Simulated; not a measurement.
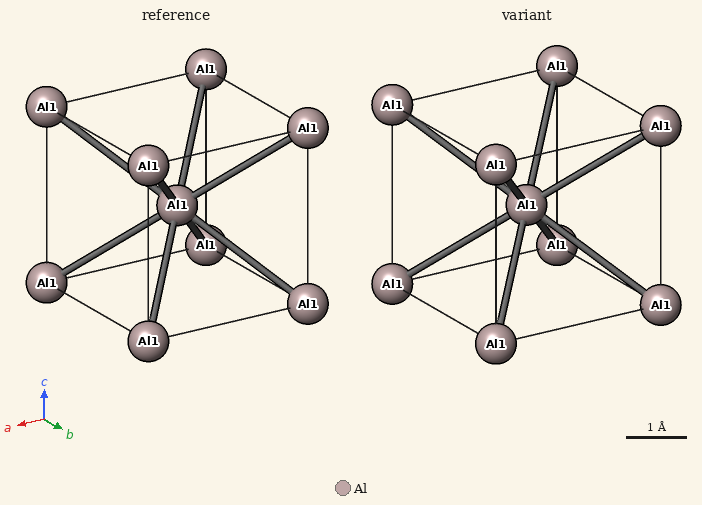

Left: a symmetric starting cell of Al. Right: the same structure after one change, at the same scale. Style: ball-and-stick. Shown: the conventional cell (2 times the calculation's cell), from a free direction. Lengths and directions refer to the drawn axes.

All numbers below come from an electronic-structure code, DFT PBEsol, scalar-relativistic, plane waves, PAW. (plane-wave cutoff 420 eV; k-point mesh 16 × 16 × 16; occupations gaussian; smearing width 0.1 eV; no spin polarisation)

Which change leads from the left to the right?

Answer. The cell is strained by +3.3 % along a and +1.8 % across it (volume +7.2 %), the atoms keeping their fractional coordinates. No relaxation follows. The starting cell wasn't computed here and needn't be at equilibrium, so the pressure needn't be due to the change alone.

And its effect?

Answer. Some distances before and after: Al–Al 2.756 → 2.821 Å. The space group (tolerance 0.01 Å) goes from Im-3m (No. 229) to I4/mmm (No. 139). The pressure is −2.7 GPa (not all of it need come from the change, since the unchanged cell can be under pressure at this level too). The principal stresses (compression positive) are −2.0 GPa along a and −3.1 GPa across it. All forces vanish by symmetry.

Timing: the PBEsol single point behind this took 2.3 s (wall time) on one thread (processor not recorded). The program was a development build.
